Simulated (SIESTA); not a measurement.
## A series of single points on RuSi

System: RuSi (P2₁3, 8 atoms in the cell).
Method: Kohn-Sham DFT of a periodic cell, LDA, PseudoDojo 0.4 standard, converted to PSML, no spin polarisation (SIESTA 5.4.2).

The 7 runs differ only in the geometry, by an even scaling of the cell at fixed fractional positions. The structure derives from a Materials Project entry.

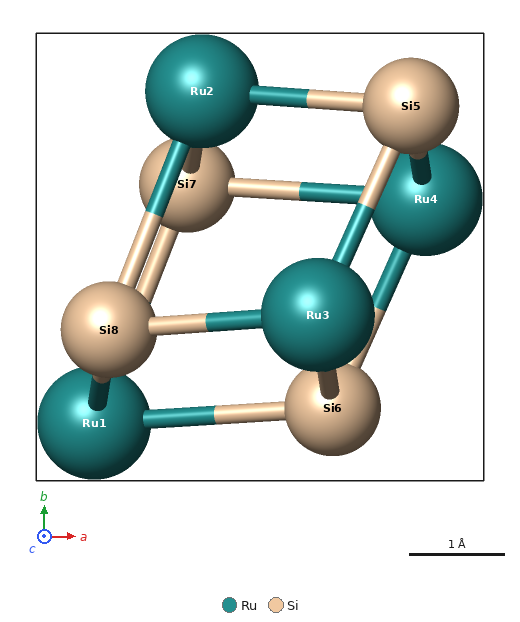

Figure 1. The structure of run 4 (ball-and-stick view of the cell of the calculation, along the c axis; atoms are numbered from 1 in the order of the input). An atom can appear more than once, as a periodic image.

## Input of run 4
```
SystemName                      SiRu
SystemLabel                     SiRu
NumberOfSpecies                 2
NumberOfAtoms                   8
%block ChemicalSpeciesLabel
  1  44 Ru
  2  14 Si
%endblock ChemicalSpeciesLabel

LatticeConstant                 1.0 Ang
%block LatticeVectors
     4.7085953800     0.0000000000     0.0000000000
     0.0000000000     4.7085953800     0.0000000000
     0.0000000000     0.0000000000     4.7085953800
%endblock LatticeVectors
AtomicCoordinatesFormat         Fractional
%block AtomicCoordinatesAndAtomicSpecies
     0.1294055100     0.1294055100     0.1294055100  1  Ru
     0.3705944900     0.8705944900     0.6294055100  1  Ru
     0.6294055100     0.3705944900     0.8705944900  1  Ru
     0.8705944900     0.6294055100     0.3705944900  1  Ru
     0.8375777300     0.8375777300     0.8375777300  2  Si
     0.6624222700     0.1624222700     0.3375777300  2  Si
     0.3375777300     0.6624222700     0.1624222700  2  Si
     0.1624222700     0.3375777300     0.6624222700  2  Si
%endblock AtomicCoordinatesAndAtomicSpecies

%block kgrid.MonkhorstPack
    4   0   0  0.0
    0   4   0  0.0
    0   0   4  0.0
%endblock kgrid.MonkhorstPack
XC.Functional                   LDA
XC.Authors                      PW92
PAO.BasisSize                   DZP
PAO.EnergyShift                 0.003 Ry
Mesh.Cutoff                     800 Ry
OccupationFunction              FD
ElectronicTemperature           0.05 eV
MaxSCFIterations                120
SCF.MustConverge                false
SCF.Mixer.Method                Pulay
SCF.Mixer.Weight                0.25
SCF.Mixer.History               8
SCF.DM.Tolerance                5.0e-05
SCF.H.Tolerance                 1.0e-03 eV
WriteForces                     true
Charge.Mulliken                 end
%block PAO.Basis
  Ru 5
  n=4 0 2
    3.003 0.000
  n=5 0 2
    8.463 0.000
  n=4 1 2
    3.442 0.000
  n=5 1 1
    8.463
  n=4 2 2
    5.937 0.000
%endblock PAO.Basis
```

Command:
```bash
siesta SiRu.fdf > SiRu.out 2>&1
```

Lattice vectors (Å) and fractional positions of run 4:
```
   4.708595    0.000000    0.000000
   0.000000    4.708595    0.000000
   0.000000    0.000000    4.708595
Ru  0.129406  0.129406  0.129406
Ru  0.370594  0.870594  0.629406
Ru  0.629406  0.370594  0.870594
Ru  0.870594  0.629406  0.370594
Si  0.837578  0.837578  0.837578
Si  0.662422  0.162422  0.337578
Si  0.337578  0.662422  0.162422
Si  0.162422  0.337578  0.662422
```

Run 5 differs from it as follows:
```diff
-     4.7085953800     0.0000000000     0.0000000000
-     0.0000000000     4.7085953800     0.0000000000
-     0.0000000000     0.0000000000     4.7085953800
+     4.7397790396     0.0000000000     0.0000000000
+     0.0000000000     4.7397790396     0.0000000000
+     0.0000000000     0.0000000000     4.7397790396
```

## Results, with one run withheld

```csv
run,volume per atom (Å³),"free energy per atom, from the lowest run given (meV)",pressure (GPa),gap on the mesh (eV)
1,12.266,24.36,14.05,0.24
2,12.527,7.04,7.37,0.23
3,12.788,0.00,1.41,0.23
4,13.049,2.17,−3.95,0.22
5,13.310,?,?,?
6,13.571,30.32,−12.96,0.21
7,13.832,54.60,−16.76,0.21
```

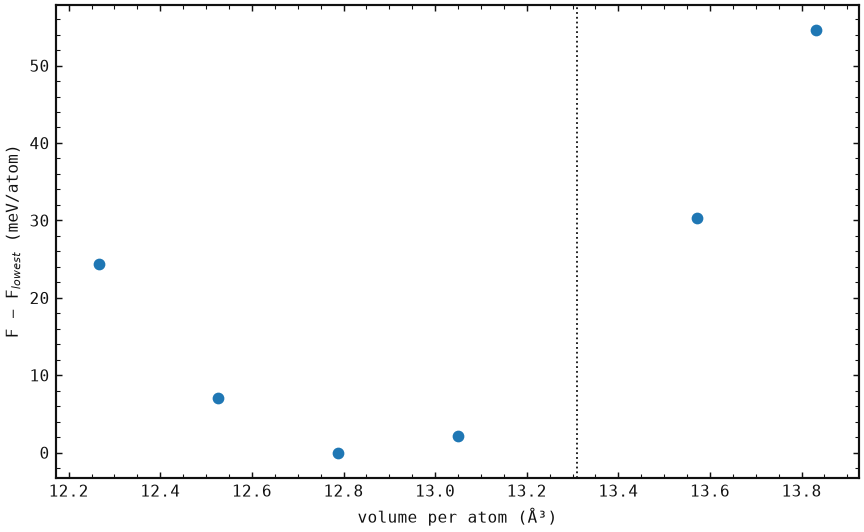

Figure 2. Free energy per atom of the runs given; the dotted line marks run 5.

Estimate the energy of run 5 from the others.

A cubic polynomial in V^(−2/3) (the Birch–Murnaghan form), fitted to the 6 runs given, misses them by at most 0.01 meV per atom. With x = V^(−2/3) − 0.18100 Å⁻², it reads F = 0.86913 − 1829.7 x + 7.298e+05 x² + 1.1482e+06 x³ (meV per atom). At run 5 it gives 12.57 meV per atom, and the run itself gives 12.58. The slope of the fit gives a pressure −dF/dV of −8.72 GPa there, and the run prints −8.72 GPa. The fit has its minimum at 12.853 Å³ per atom, where V d²F/dV² gives 270 GPa. Cell shape and fractional positions are held, so this is the stiffness under even scaling; the relaxed bulk modulus wasn't computed. The gap on the mesh goes, without turning, from 0.24 eV in run 1 to 0.21 eV in run 7; run 5 has 0.22 eV. These are gaps of this functional on this mesh, which can miss the band edges; they aren't the measured gap.

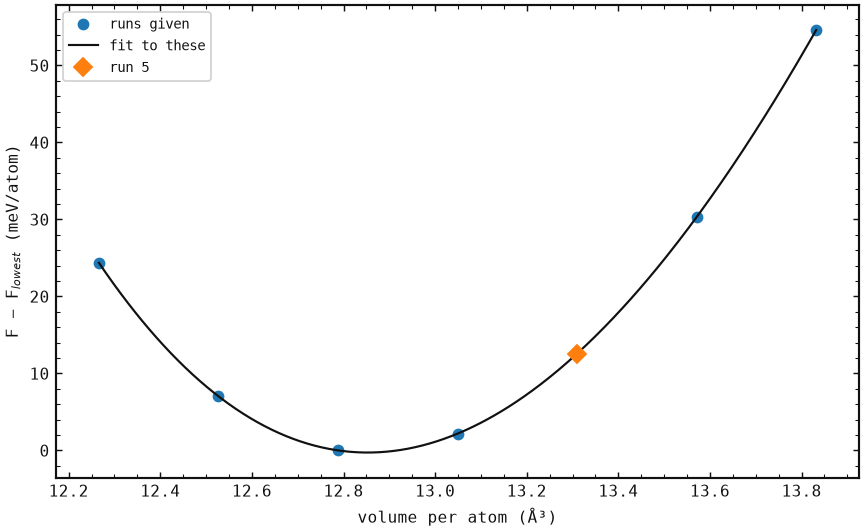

Figure 3. The fit and the withheld run.

## Some lines of the output (run 5)
```
[...]
outcell: Cell volume (Ang**3)        :    106.4815
stepf: Fermi-Dirac step function
siesta: Etot    =    -11459.955567
siesta: FreeEng =    -11459.955833
        iscf     Eharris(eV)        E_KS(eV)     FreeEng(eV)     dDmax    Ef(eV) dHmax(eV)
siesta: E_KS(eV) =           -11475.2463
siesta: E_KS - E_eggbox =    -11475.2463
siesta: Etot    =    -11475.246253
siesta: FreeEng =    -11475.260764
siesta:         Fermi =      -5.744639
siesta: Cell volume =        106.481531 Ang**3
    Orbital volume contribution        =          10.002572 eV
```

Notes: Points of doubt noted for this run: mulliken charges mean little with such far-reaching orbitals. With a small basis of atomic orbitals these values can differ much from converged plane-wave results.

Timing: 7 timed runs behind this (LDA single point; inputs of 8 atoms) needed 4 to 5.7 min of wall time each (median 5.1 min), on one thread of Arm Neoverse V2. The hosts were shared with other jobs, which can slow a run.
